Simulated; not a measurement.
## Band-structure calculation of CoSi (part 1 of 2)

CoSi (P2₁3, 8 atoms in the cell), computed with DFT r2SCAN, scalar-relativistic, plane waves, PAW, spin-polarised.

The structure derives from an entry of the Crystallography Open Database. Figures and captions count atoms from 1; the log counts them from 0 in places.

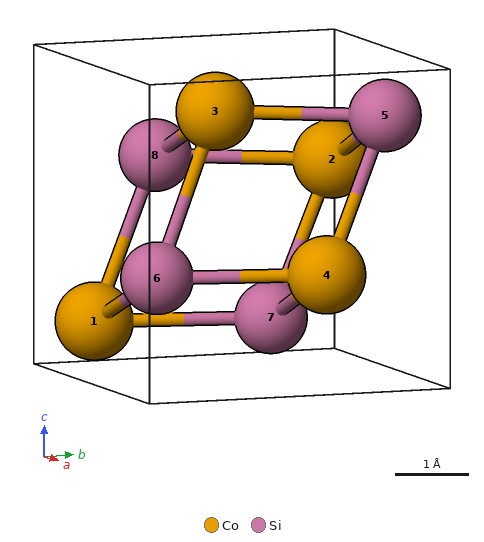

**Figure 1.** The input geometry (ball-and-stick view of the cell of the calculation, seen slightly off an axis; atoms are numbered from 1 in the order of the input). Near neighbours in the crystal (not all of them lie inside the picture): Co has 7 Si at 2.32 to 2.43 Å; Si has 7 Co at 2.32 to 2.43 Å.

## Key numbers

```tsv
quantity	value
outcome	converged
space group (tolerance 0.01 Å)	P2₁3 (198)
electrons treated	84
free energy	−23086.2585 eV
Fermi energy	16.624 eV
gap on the k-point mesh	none (metallic)
net moment of the cell	0.00 μB
integrated absolute moment	0.00 μB
pressure	−7.47 GPa
largest force (length of the vector)	0.033 eV/Å
hardware	2 threads of Arm Neoverse V1, 24 GiB of memory available, shared host
wall time	7.2 min (CPU time 14 min)
peak memory	1.1 GiB
```

## Remarks

The electronic state found may not be the lowest one. The program warns: starting moments were lost or changed; no lower state was ruled out. The cell is under a tension of 7.5 GPa at this level, so it is not at its volume of zero pressure.

## The input
```yaml
crystal:
  lattice:
    - [4.43084907, 0.0, 0.0]
    - [0.0, 4.43084907, 0.0]
    - [0.0, 0.0, 4.43084907]
  atoms:
    - { symbol: Co, position: [0.1450189116, 0.1450189116, 0.1450189116], spin: 3.0 }
    - { symbol: Co, position: [0.3549810884, 0.8549810884, 0.6450189116], spin: 3.0 }
    - { symbol: Co, position: [0.6450189116, 0.3549810884, 0.8549810884], spin: 3.0 }
    - { symbol: Co, position: [0.8549810884, 0.6450189116, 0.3549810884], spin: 3.0 }
    - { symbol: Si, position: [0.8431597104, 0.8431597104, 0.8431597104] }
    - { symbol: Si, position: [0.6568402896, 0.1568402896, 0.3431597104] }
    - { symbol: Si, position: [0.3431597104, 0.6568402896, 0.1568402896] }
    - { symbol: Si, position: [0.1568402896, 0.3431597104, 0.6568402896] }
basis:
  ecutwfc: 500
kpoints:
  mp_grid: { grid: [8, 8, 8] }
  band_path:
    path:
      - [[0.0, 0.0, 0.0], [0.0, 0.5, 0.0], [0.5, 0.5, 0.0], [0.0, 0.0, 0.0], [0.5, 0.5, 0.5], [0.0, 0.5, 0.0]]
      - [[0.5, 0.5, 0.5], [0.5, 0.5, 0.0], [0.5, 0.0, 0.0]]
    npoints: 14
hamiltonian:
  xc: r2scan
scf:
  occupations: { method: gaussian, width: 0.1 }
  n_extra_bands: 20
output:
  forces: true
  stress: true
  eigenvalues: true
  populations: true
  dos: { projected: true, de: 0.02, nscf_kmesh: { grid: [12, 12, 12] } }
  bader: true
  write_density: true
  write_potential: true
  elf: true
  volumetric_format: npy
magnetization:
  spin_polarized: true
```

Run as:
```bash
dft run input.yaml --threads 2 --pin off --max-ram 5120MiB --backend cpu --events-out ev --progress --plain --runs-dir out
```

## Log
```
scf.n_extra_bands = 20 over 42 filled bands (N_el = 84.0): the run solves 62 bands
Engine: dft, aarch64-unknown-linux-gnu
Pseudopotentials: kind: paw
Pseudopotential: Co, paw, valence charge 17, recommended cutoff 500 eV (meta_gga), Co.paw
Pseudopotential: Si, paw, valence charge 4, recommended cutoff 500 eV (meta_gga), Si.paw
Functional definition: r2SCAN
  parameter k0 = 0.174
  parameter k1 = 0.065
  parameter a1 = 4.9479
  exchange = r2scan_x(k0 = k0, k1 = k1, a1 = a1)
  correlation = r2scan_c
Crystal: 8 atoms, lattice volume = 86.988 Å³
Basis set: ecut = 500 eV, 2205 PW (Γ), exchange–correlation on 144×144×144 points (64 copies of the dense FFT grid, shifted against one another)
Bands: 62, of which v1, the nominal top of the filled ones, is band 42 counted from 1 (41 counted from 0)
Symmetry: 12 space group operations
Space group: P213 (ITA 198), of the structure as read, at distance tolerance 4.4e-5 Å
Magnetic group: BNS 198.9 (UNI 1511), of the structure as read, at distance tolerance 4.4e-5 Å
k-points: 45 of 512 (time reversal used)
Non-local potential: Co, projectors of the file, l = 0: 3, l = 1: 2, l = 2: 3, l = 3: 1
Non-local potential: Si, projectors of the file, l = 0: 2, l = 1: 2, l = 2: 2
PAW form: soft (Blöchl's): semilocal exchange-correlation on the pseudo side does not see the compensation charge
PAW frozen core: Co, regenerated for the run's functional (the file was generated under x = pbe(κ = 0.804, μ = 0.2195149727645171), c = pbe(β = 0.06672455060314922))
PAW frozen core: Si, regenerated for the run's functional (the file was generated under x = pbe(κ = 0.804, μ = 0.2195149727645171), c = pbe(β = 0.06672455060314922))
PAW one-centre angular grid: Co, 590 points (default); XC on 160 Gauss nodes
PAW one-centre angular grid: Si, 302 points (default); XC on 160 Gauss nodes
Initial density: superposition of atomic densities (chi_scale 0.1, normalization cell)
Starting moments: Σ|m| = 12 μB on 4 of 8 sites
Initial wavefunctions: pseudopotential atomic-orbital guess
Functional: x = r2scan, c = r2scan; τ floored in thin density (d = 2e-4 eV/Å³)
SCF iter   1: F=—  HF=-23075.223006 eV  |F-HF|=—  |Δ(HF+E_count)|=         —  Δρ=1.00e-1 (↑1.00e-1 ↓3.53e-2)  dr2=5.88e0  dr2_τ=1.11e-1  dr2_m=2.39e0  M=7.506 μB ∫|m|=9.431 μB  β_m=0.80  ethr=3.10e-3  ⟨swp⟩=6.4  Hψ=23284  notcnv=0  defer=125
Mixer restart at iter 1: flushing history
preconditioner: auto → Kerker (q_TF=auto, 2.712 Å⁻¹)  [metal: Δε(μ)=0.003 eV  Ē_g=10.827 eV  σ=0.100 eV  W_gap=0.02  n_scr=26 (ndim 8)  ℏωp=28.7 eV  f_vac=0.000  D(μ)=6.19/eV (n_scr^D=80)]
spin=Collinear: Kerker preconditioning applied to the charge; magnetization (m = ρ↑ − ρ↓) channel mixes plain (no charge-response kernel on spin).
SCF iter   2: F=—  HF=-23074.982717 eV  |F-HF|=—  |Δ(HF+E_count)|=   2.40e-1  Δρ=4.09e-2 (↑3.56e-2 ↓4.09e-2)  dr2=6.27e-1  dr2_τ=3.87e-2  dr2_m=9.72e-1  M=6.121 μB ∫|m|=8.759 μB  β_m=1.00  ethr=3.10e-3  ⟨swp⟩=2.9  Hψ=10236  notcnv=0  defer=959  κ⁻¹=1.0e0(r=1)
SCF iter   3: F=—  HF=-23077.721180 eV  |F-HF|=—  |Δ(HF+E_count)|=    2.74e0  Δρ=4.04e-2 (↑1.79e-2 ↓4.04e-2)  dr2=1.12e0  dr2_τ=1.19e-2  dr2_m=4.93e-1  M=4.944 μB ∫|m|=8.021 μB  β_m=1.00  ethr=7.47e-4  ⟨swp⟩=3.0  Hψ=8601  notcnv=0  defer=955  κ⁻¹=1.5e-2(r=2)
SCF iter   4: F=—  HF=-23081.297186 eV  |F-HF|=—  |Δ(HF+E_count)|=    3.58e0  Δρ=2.82e-2 (↑1.33e-2 ↓2.82e-2)  dr2=9.78e-1  dr2_τ=3.18e-3  dr2_m=2.03e-1  M=4.108 μB ∫|m|=7.065 μB  β_m=1.00  ethr=7.47e-4  ⟨swp⟩=2.5  Hψ=8346  notcnv=0  defer=955  κ⁻¹=7.3e-3(r=3)
SCF iter   5: F=—  HF=-23085.003695 eV  |F-HF|=—  |Δ(HF+E_count)|=    3.71e0  Δρ=9.95e-3 (↑8.67e-3 ↓9.95e-3)  dr2=4.41e-1  dr2_τ=3.30e-3  dr2_m=1.37e-2  M=3.652 μB ∫|m|=5.413 μB  β_m=1.00  ethr=7.47e-4  ⟨swp⟩=3.1  Hψ=10053  notcnv=0  defer=1005  κ⁻¹=2.5e-3(r=4)
SCF iter   6: F=—  HF=-23085.200061 eV  |F-HF|=—  |Δ(HF+E_count)|=   1.96e-1  Δρ=2.38e-2 (↑2.17e-2 ↓2.38e-2)  dr2=1.64e-1  dr2_τ=4.49e-3  dr2_m=3.91e-1  M=3.598 μB ∫|m|=4.985 μB  β_m=1.00  ethr=5.25e-4  ⟨swp⟩=3.0  Hψ=10433  notcnv=0  defer=1005  κ⁻¹=2.3e-3(r=5)
SCF iter   7: F=—  HF=-23087.454632 eV  |F-HF|=—  |Δ(HF+E_count)|=         —  Δρ=8.81e-2 (↑8.56e-2 ↓8.81e-2)  dr2=1.56e-1  dr2_τ=5.69e-2  dr2_m=5.89e0  M=0.173 μB ∫|m|=0.674 μB  β_m=1.00  ethr=1.96e-4  ⟨swp⟩=2.5  Hψ=10543  notcnv=0  defer=1007
Mixer restart at iter 7: flushing history
SCF iter   8: F=—  HF=-23086.252419 eV  |F-HF|=—  |Δ(HF+E_count)|=    1.20e0  Δρ=2.39e-2 (↑2.39e-2 ↓9.29e-3)  dr2=5.75e-1  dr2_τ=2.78e-3  dr2_m=4.55e-2  M=0.085 μB ∫|m|=0.317 μB  β_m=0.59  ethr=5.95e-5  ⟨swp⟩=2.2  Hψ=11008  notcnv=0  defer=1035
SCF iter   9: F=—  HF=-23086.249462 eV  |F-HF|=—  |Δ(HF+E_count)|=   2.96e-3  Δρ=9.16e-3 (↑9.16e-3 ↓2.10e-3)  dr2=6.82e-2  dr2_τ=4.37e-3  dr2_m=1.54e-2  M=0.070 μB ∫|m|=0.250 μB  β_m=0.87  ethr=5.95e-5  ⟨swp⟩=2.0  Hψ=10485  notcnv=0  defer=1035  κ⁻¹=1.0e0(r=1)
SCF iter  10: F=—  HF=-23086.258971 eV  |F-HF|=—  |Δ(HF+E_count)|=   9.51e-3  Δρ=3.21e-3 (↑3.21e-3 ↓1.43e-3)  dr2=1.34e-2  dr2_τ=7.97e-5  dr2_m=1.88e-3  M=0.047 μB ∫|m|=0.152 μB  β_m=1.00  ethr=5.95e-5  ⟨swp⟩=2.0  Hψ=7493  notcnv=0  defer=1035  κ⁻¹=2.7e-2(r=2)
SCF iter  11: F=—  HF=-23086.257724 eV  |F-HF|=—  |Δ(HF+E_count)|=   1.25e-3  Δρ=1.35e-3 (↑1.35e-3 ↓1.05e-3)  dr2=3.82e-3  dr2_τ=4.82e-5  dr2_m=2.58e-4  M=0.030 μB ∫|m|=0.092 μB  β_m=0.30  ethr=1.59e-5  ⟨swp⟩=1.9  Hψ=7107  notcnv=0  defer=1035  κ⁻¹=1.1e-3(r=3)
SCF iter  12: F=—  HF=-23086.256557 eV  |F-HF|=—  |Δ(HF+E_count)|=   1.17e-3  Δρ=1.11e-3 (↑1.11e-3 ↓6.27e-4)  dr2=8.20e-4  dr2_τ=1.75e-5  dr2_m=9.12e-5  M=0.003 μB ∫|m|=0.016 μB  β_m=0.30  ethr=4.54e-6  ⟨swp⟩=2.0  Hψ=8686  notcnv=0  defer=1035  κ⁻¹=2.0e-4(r=4)
SCF iter  13: F=—  HF=-23086.258286 eV  |F-HF|=—  |Δ(HF+E_count)|=   1.73e-3  Δρ=7.90e-4 (↑7.10e-4 ↓7.90e-4)  dr2=1.12e-3  dr2_τ=5.85e-6  dr2_m=1.76e-5  M=-0.001 μB ∫|m|=0.011 μB  β_m=0.30  ethr=9.76e-7  ⟨swp⟩=2.0  Hψ=9419  notcnv=0  defer=1035  κ⁻¹=8.5e-6(r=5)
SCF iter  14: F=—  HF=-23086.258412 eV  |F-HF|=—  |Δ(HF+E_count)|=   1.26e-4  Δρ=5.04e-4 (↑4.43e-4 ↓5.04e-4)  dr2=4.47e-4  dr2_τ=1.91e-6  dr2_m=1.29e-5  M=-0.000 μB ∫|m|=0.009 μB  β_m=1.00  ethr=9.76e-7  ⟨swp⟩=1.0  Hψ=5580  notcnv=0  defer=1035  κ⁻¹=7.9e-6(r=6)
SCF iter  15: F=—  HF=-23086.258482 eV  |F-HF|=—  |Δ(HF+E_count)|=   7.05e-5  Δρ=8.19e-5 (↑7.60e-5 ↓8.19e-5)  dr2=9.57e-6  dr2_τ=2.49e-7  dr2_m=2.85e-7  M=0.002 μB ∫|m|=0.005 μB  β_m=1.00  ethr=5.32e-7  ⟨swp⟩=2.0  Hψ=9089  notcnv=0  defer=1035  κ⁻¹=7.9e-7(r=7)
SCF iter  16: F=—  HF=-23086.258506 eV  |F-HF|=—  |Δ(HF+E_count)|=   2.35e-5  Δρ=3.76e-5 (↑2.06e-5 ↓3.76e-5)  dr2=1.99e-6  dr2_τ=1.88e-8  dr2_m=1.64e-7  M=0.001 μB ∫|m|=0.004 μB  β_m=0.30  ethr=1.14e-8  ⟨swp⟩=2.0  Hψ=9101  notcnv=0  defer=1035  κ⁻¹=2.8e-7(r=8)
SCF iter  17: F=—  HF=-23086.258511 eV  |F-HF|=—  |Δ(HF+E_count)|=   5.02e-6  Δρ=2.70e-5 (↑2.70e-5 ↓1.77e-5)  dr2=6.98e-7  dr2_τ=2.93e-8  dr2_m=6.85e-8  M=0.000 μB ∫|m|=0.001 μB  β_m=0.30  ethr=2.37e-9  ⟨swp⟩=2.0  Hψ=9380  notcnv=0  defer=1035  κ⁻¹=9.2e-7(r=8)
SCF iter  18: F=—  HF=-23086.258511 eV  |F-HF|=—  |Δ(HF+E_count)|=   2.69e-7  Δρ=1.59e-5 (↑1.59e-5 ↓1.53e-5)  dr2=3.48e-7  dr2_τ=8.20e-9  dr2_m=3.43e-8  M=0.000 μB ∫|m|=0.000 μB  β_m=0.91  ethr=8.31e-10  ⟨swp⟩=2.0  Hψ=8222  notcnv=0  defer=1035  κ⁻¹=1.9e-6(r=8)
SCF iter  19: F=—  HF=-23086.258511 eV  |F-HF|=—  |Δ(HF+E_count)|=   2.74e-7  Δρ=7.78e-6 (↑5.62e-6 ↓7.78e-6)  dr2=9.18e-8  dr2_τ=9.10e-10  dr2_m=4.53e-9  M=-0.000 μB ∫|m|=0.000 μB  β_m=1.00  ethr=4.15e-10  ⟨swp⟩=2.0  Hψ=7930  notcnv=0  defer=1035  κ⁻¹=1.0e-6(r=8)
SCF iter  20: F=—  HF=-23086.258511 eV  |F-HF|=—  |Δ(HF+E_count)|=   7.23e-8  Δρ=1.81e-6 (↑1.81e-6 ↓1.79e-6)  dr2=3.18e-9  dr2_τ=1.07e-10  dr2_m=9.92e-10  M=-0.000 μB ∫|m|=0.000 μB  β_m=1.00  ethr=1.09e-10  ⟨swp⟩=2.0  Hψ=8650  notcnv=0  defer=1035  κ⁻¹=4.0e-6(r=8)
SCF iter  21: F=—  HF=-23086.258511 eV  |F-HF|=—  |Δ(HF+E_count)|=   5.32e-9  Δρ=2.10e-6 (↑2.10e-6 ↓1.40e-6)  dr2=5.63e-9  dr2_τ=6.67e-11  dr2_m=2.30e-10  M=-0.000 μB ∫|m|=0.000 μB  β_m=1.00  ethr=3.79e-12  ⟨swp⟩=2.0  Hψ=8650  notcnv=0  defer=1035  κ⁻¹=4.0e-7(r=8)
SCF iter  22: F=-23086.258511 eV  HF=-23086.258511 eV  |F-HF|=1.64e-8  |Δ(HF+E_count)|=   1.67e-8  Δρ=4.42e-6 (↑3.84e-6 ↓4.42e-6)  dr2=3.97e-8  dr2_τ=7.50e-11  dr2_m=8.03e-11  M=-0.000 μB ∫|m|=0.000 μB  ethr=3.79e-12  ⟨swp⟩=11.4  Hψ=38322  notcnv=0
SCF 1 converged in 22 iterations: F = -23086.258511 eV  dr2 = 3.97e-8
  greatest PAW one-centre occupation: 1.002 electrons in one spin orbital (limit 2), on the Co atom at site 2 (counted from 0), in its partial waves of l = 1
```

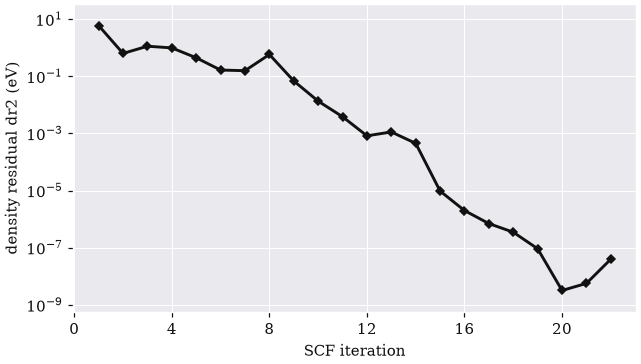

**Figure 2.** Convergence of the self-consistent field: density residual dr2 against the SCF iteration. The residual falls unevenly and jumps up by a factor of two or more 2 times on the way down.
